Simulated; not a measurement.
**Mending a single-point calculation on SnO**

System: SnO (slab, 8 atoms in the cell).
Method of run A: DFT, PBE, dispersion d3bj, plane waves, PAW, PAW set soft_1, no spin polarisation.

The structure derives from an entry of the Crystallography Open Database. The run did not end well. Text and figures count atoms from 1; the logs count them from 0 in places.

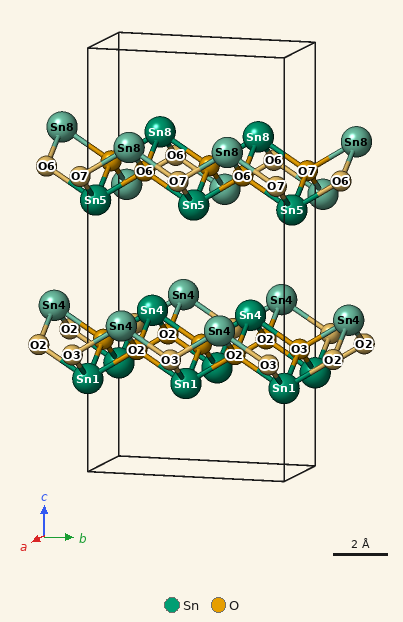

The structure as given in the input (ball-and-stick view of the 1 × 2 repeat of the cell, with the vacuum cut short, seen slightly off an axis; neighbours outside the cell are drawn fainter; atoms are numbered from 1 in the order of the input). Near neighbours in the crystal (not all of them lie inside the picture): Sn has 4 O at 2.25 Å; O has 4 Sn at 2.25 Å.

**The input, run A**
```yaml
crystal:
  lattice:
    - [3.8201527579, 0.000295458, 0.0]
    - [-0.000314546, 3.8201527564, 0.0]
    - [0.0, 0.0, 22.2260749779]
  atoms:
    - { symbol: Sn, position: [0.9999453016, 0.9999453016, 0.2024648978] }
    - { symbol: O, position: [0.9999461181, 0.4999461181, 0.2556240249] }
    - { symbol: O, position: [0.4999461181, 0.9999461181, 0.2556240249] }
    - { symbol: Sn, position: [0.4999453016, 0.4999453016, 0.308783152] }
    - { symbol: Sn, position: [0.7499453016, 0.9999453016, 0.49775039] }
    - { symbol: O, position: [0.7499461181, 0.4999461181, 0.5509095171] }
    - { symbol: O, position: [0.2499461181, 0.9999461181, 0.5509095171] }
    - { symbol: Sn, position: [0.2499453016, 0.4999453016, 0.6040686442] }
basis:
  ecutwfc: 420
kpoints:
  mp_grid: { grid: [7, 7, 1] }
hamiltonian:
  xc: pbe
  pseudopotentials: { kind: paw, paw: { folder: soft_1 } }
  dispersion: d3bj
scf:
  occupations: { method: gaussian, width: 0.05 }
  max_iter: 2
output:
  forces: true
  eigenvalues: true
efield:
  axis: 3
  dipole_correction: true
  ramp_width: 0.04
```

Launched with:
```bash
dft run input.yaml --threads 2 --pin off --max-ram 6144MiB --backend cpu --events-out ev --progress --plain --runs-dir out
```

Hardware: 2 threads of Intel Xeon (Sapphire Rapids), 32 GiB of memory available, shared host.

**Output, shortened to warnings, some set-up lines, iterations and results (run A)**
```
Warning: the atoms were moved onto the symmetric positions of the space group found under crystal.symmetry.tolerance 1.0e-5 (fractional; no operation is sought that the atoms, as they stand in a round, miss by more than twice it, and no atom is moved by as much as it), and the run uses the moved positions. Before a round's move an operation carried an atom to 3.12e-6 Å from where it should land, …
Error: did not converge after 2 iterations: dr2 = 1.04e1 (threshold 1.00e-7), under the density mixer `msr1`, which `scf.mixing.algorithm: auto` chose by the deck's other keys (type `scf.mixing.algorithm: msr1` to keep it); raise `scf.max_iter`, which need not help a stalled SCF, or adjust the mixing (`scf.mixing`) or, under a smearing, its width (`scf.occupations.width`, in either direction: …
Basis set: ecut = 420 eV, 6355 PW (Γ), exchange–correlation on 54×54×300 points (8 copies of the dense FFT grid, shifted against one another)
Symmetry: 2 space group operations
k-points: 16 of 49 (time reversal used)
Initial density: superposition of atomic densities (neutral atoms: chi_scale 0, normalization atom)
[...]
SCF iter   1: F=—  HF=-26376.232922 eV  |F-HF|=—  |Δ(HF+E_count)|=         —  Δρ=9.26e-2  dr2=3.30e1  ethr=3.10e-3  p=-0.000 e·Å  D=-1.69e-8 V/Å  ΔV_dip=0.00 eV  …
SCF iter   2: F=—  HF=-26370.164749 eV  |F-HF|=—  |Δ(HF+E_count)|=    6.07e0  Δρ=6.55e-2  dr2=1.04e1  ethr=3.10e-3  p=0.000 e·Å  D=3.29e-6 V/Å  ΔV_dip=-0.00 eV  …
Error: did not converge after 2 iterations: dr2 = 1.04e1 (threshold 1.00e-7), under the density mixer `msr1`, which `scf.mixing.algorithm: auto` chose by the deck's other keys (type `scf.mixing.algorithm: msr1` to keep it); raise `scf.max_iter`, which need not help a stalled SCF, or adjust the …
```

> What should be changed in this input?

A setting was made wrong on purpose: too few SCF iterations. The cap is below what the field needs. The run did not converge: “did not converge after 2 iterations: dr2 = 1.04e1 (threshold 1.00e-7), under the density mixer `msr1`, which `scf.mixing.algorithm: auto` chose by the deck's other keys (type `scf.mixing.algorithm: msr1` to keep it) …” Its last values aren't those of a finished run. Warnings of the run: the structure was made exactly symmetric.

A run of the same system that converges differs from this input as follows (lines with − go, lines with + come):
```diff
-  max_iter: 2
```

**Output, shortened to warnings, some set-up lines, iterations and results (run B)**
```
Warning: the atoms were moved onto the symmetric positions of the space group found under crystal.symmetry.tolerance 1.0e-5 (fractional; no operation is sought that the atoms, as they stand in a round, miss by more than twice it, and no atom is moved by as much as it), and the run uses the moved positions. Before a round's move an operation carried an atom to 3.12e-6 Å from where it should land, …
Basis set: ecut = 420 eV, 6355 PW (Γ), exchange–correlation on 54×54×300 points (8 copies of the dense FFT grid, shifted against one another)
Symmetry: 2 space group operations
k-points: 16 of 49 (time reversal used)
Initial density: superposition of atomic densities (neutral atoms: chi_scale 0, normalization atom)
[...]
SCF iter   1: F=—  HF=-26376.236010 eV  |F-HF|=—  |Δ(HF+E_count)|=         —  Δρ=9.26e-2  dr2=3.30e1  ethr=3.10e-3  p=-0.000 e·Å  D=-1.69e-8 V/Å  ΔV_dip=0.00 eV  …
SCF iter   2: F=—  HF=-26370.154384 eV  |F-HF|=—  |Δ(HF+E_count)|=    6.08e0  Δρ=6.53e-2  dr2=1.03e1  ethr=3.10e-3  p=-0.000 e·Å  D=-5.07e-5 V/Å  ΔV_dip=0.00 eV  …
SCF iter   3: F=—  HF=-26368.220915 eV  |F-HF|=—  |Δ(HF+E_count)|=    1.93e0  Δρ=1.43e-2  dr2=6.15e-1  ethr=3.10e-3  p=0.000 e·Å  D=2.01e-6 V/Å  ΔV_dip=-0.00 eV  …
SCF iter   4: F=—  HF=-26368.170054 eV  |F-HF|=—  |Δ(HF+E_count)|=   5.09e-2  Δρ=5.70e-3  dr2=1.80e-1  ethr=7.68e-4  p=0.000 e·Å  D=1.13e-4 V/Å  ΔV_dip=-0.00 eV  …
SCF iter   5: F=—  HF=-26368.138609 eV  |F-HF|=—  |Δ(HF+E_count)|=   3.14e-2  Δρ=1.91e-3  dr2=1.93e-2  ethr=2.24e-4  p=-0.000 e·Å  D=-3.60e-5 V/Å  ΔV_dip=0.00 eV  …
SCF iter   6: F=—  HF=-26368.135374 eV  |F-HF|=—  |Δ(HF+E_count)|=   3.24e-3  Δρ=3.65e-4  dr2=2.63e-3  ethr=2.41e-5  p=0.000 e·Å  D=7.53e-5 V/Å  ΔV_dip=-0.00 eV  …
SCF iter   7: F=—  HF=-26368.135155 eV  |F-HF|=—  |Δ(HF+E_count)|=   2.19e-4  Δρ=3.41e-4  dr2=6.05e-4  ethr=3.29e-6  p=-0.000 e·Å  D=-1.41e-5 V/Å  ΔV_dip=0.00 eV  …
SCF iter   8: F=—  HF=-26368.135031 eV  |F-HF|=—  |Δ(HF+E_count)|=   1.25e-4  Δρ=9.25e-5  dr2=3.35e-5  ethr=7.57e-7  p=0.000 e·Å  D=1.73e-5 V/Å  ΔV_dip=-0.00 eV  …
SCF iter   9: F=—  HF=-26368.134883 eV  |F-HF|=—  |Δ(HF+E_count)|=   1.47e-4  Δρ=5.75e-5  dr2=1.32e-5  ethr=4.18e-8  p=-0.000 e·Å  D=-5.34e-6 V/Å  ΔV_dip=0.00 eV  …
SCF iter  10: F=—  HF=-26368.134881 eV  |F-HF|=—  |Δ(HF+E_count)|=   2.40e-6  Δρ=7.86e-6  dr2=2.08e-7  ethr=1.64e-8  p=-0.000 e·Å  D=-2.35e-6 V/Å  ΔV_dip=0.00 eV  …
SCF iter  11: F=-26368.134881 eV  HF=-26368.134881 eV  |F-HF|=4.74e-9  |Δ(HF+E_count)|=   6.94e-8  Δρ=1.83e-6  dr2=9.69e-9  ethr=1.25e-10  p=0.000 e·Å  D=3.53e-6 V/Å  …
SCF 1 converged in 11 iterations: F = -26368.134881 eV  dr2 = 9.69e-9
SCF converged after 11 iterations
Free energy (F): -26368.134881 eV
Harris-Foulkes:  -26368.134881 eV  (|F-HF|=4.74e-9)
Internal energy: -26368.134881 eV  (E = F + TS)
E sigma→0 (E₀):  -26368.134881 eV
Fermi energy:    2.299290 eV
Dipole field:    D = -0.000015 V/Å  (p = -0.000028 e·Å, saw-weighted, corrected)
Work function:   Φ+ = 3.8543 eV   Φ− = 3.8540 eV
Levels:          The Fermi level and band energies are counted from a zero that moves with the ramp; work functions are not
--- Per-component energies (eV) ---
  E_band       = -990.914955
  E_kinetic    = 1341.660771
  E_local      = -40139.299717  (includes V_loc(G=0)·N_el)
  E_nonlocal   = 789.980666
  E_hartree    = 19581.642458
  E_xc         = -788.000143
  E_vxc        = -683.292637  (∫ρ·V_xc dr)
  E_paw        = -18126.212942  (= ΣΔE_a)
  E_vpaw       = -1463.257539  (= ΣTr[D̂ρ^β])
  E_aug_tail   = 0.004189  (compensation charges beyond the density's cutoff)
  E_efield     = 0.000000  (sawtooth field / dipole correction)
  E_vefield    = 0.000000  (∫n·V_field dr)
  E_ewald      = 10973.328851
  E_disp       = -1.239014  (pairwise vdW)
  E_smearing   = -0.000000  (= −TS)
  E_closure    = 0.000000  (closes the sum)
  Σ components = -26368.134881   (vs F -26368.134881, Δ=0.00e0)
--- Forces (eV/Å), atoms counted from 1 ---
  atom   1  Sn    -0.00259159    -0.00000021     0.01694183
  atom   2  O     -0.01487210    -0.00000119     0.00988263
  atom   3  O      0.00505752     0.00000040     0.00950655
  atom   4  Sn    -0.00928045    -0.00000074     0.06888777
  atom   5  Sn     0.00930053     0.00000074    -0.06893775
  atom   6  O     -0.00507823    -0.00000041    -0.00946940
  atom   7  O      0.01485167     0.00000119    -0.00984568
  atom   8  Sn     0.00261234     0.00000021    -0.01696050
  max |Σ_I F_I| component: 5.45e-6 eV/Å
```

**The two runs side by side**

| quantity | run A | run B |
| --- | --- | --- |
| outcome | not converged | converged |
| free energy per atom (eV) | – | −3296.0169 |
| gap on the mesh (eV) | – | 2.60 |
| work function (eV) | – | 3.85 |
| largest force (eV/Å) | – | 0.070 |
| SCF iterations | – | 11 |
| irreducible k-points | – | 16 |
| plane waves at Γ | – | 6355 |
| wall time (shared host) | 7.3 s | 9.7 s |

Notes on run B: Warnings of the run: the structure was made exactly symmetric.
